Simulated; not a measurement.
Consider this structure.

```cif
data_structure
_symmetry_space_group_name_H-M 'P 1'
_symmetry_Int_Tables_number 1
_cell_length_a 3.1870
_cell_length_b 3.1870
_cell_length_c 2.9320
_cell_angle_alpha 90.000
_cell_angle_beta 90.000
_cell_angle_gamma 90.000
_cell_volume 29.78
loop_
_atom_site_label
_atom_site_type_symbol
_atom_site_fract_x
_atom_site_fract_y
_atom_site_fract_z
_atom_site_occupancy
Ta1 Ta 0.50000 0.50000 0.50000 1
Ru1 Ru 0.00000 0.00000 0.00000 1
```

Q: Give a crystallographic description of this input.

A: The formula is TaRu. The atoms follow space group P4/mmm (No. 123); the Bravais lattice is primitive tetragonal. Content of the cell: 1 Ta, 1 Ru (Z = 1). Each Ta atom is coordinated by eight Ru and two Ta (2.69 Å to Ru, 2.93 Å to Ta). The neighbours of Ru are eight Ta and two Ru (2.69 Å to Ta, 2.93 Å to Ru). Not all metal-metal contacts are counted. The bonds build a three-dimensional framework.

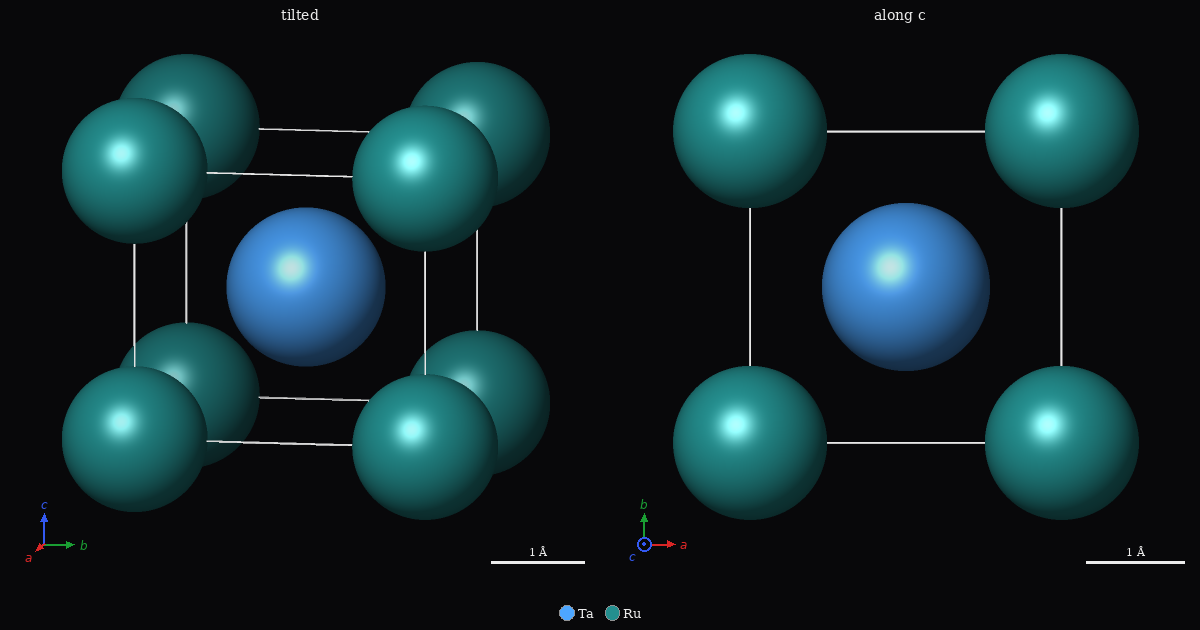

Crystal structure, spheres-only style, seen slightly off an axis and along the c axis. The outline marks the conventional unit cell. Colours: tantalum blue, ruthenium teal.

The starting point was a structure as deposited in the Crystallography Open Database. The cell was then strained or its atoms displaced on purpose. An electronic-structure calculation with the program was run on it.

At this level of theory the cell isn't at rest (compressed, at 16 GPa), so its distances can differ from those at equilibrium, the more so the softer the solid.

Time and hardware: the r2SCAN single point behind this (2 atoms in its input) took 20 s of wall time on one thread of Intel Xeon Platinum 8488C (Sapphire Rapids), with a peak memory of 0.62 GiB. The command was `dft run input.yaml --threads 1 --pin off --max-ram 2560MiB --backend cpu --events-out ev --progress --plain --runs-dir out`. The host was shared with other jobs. The program was a development build.
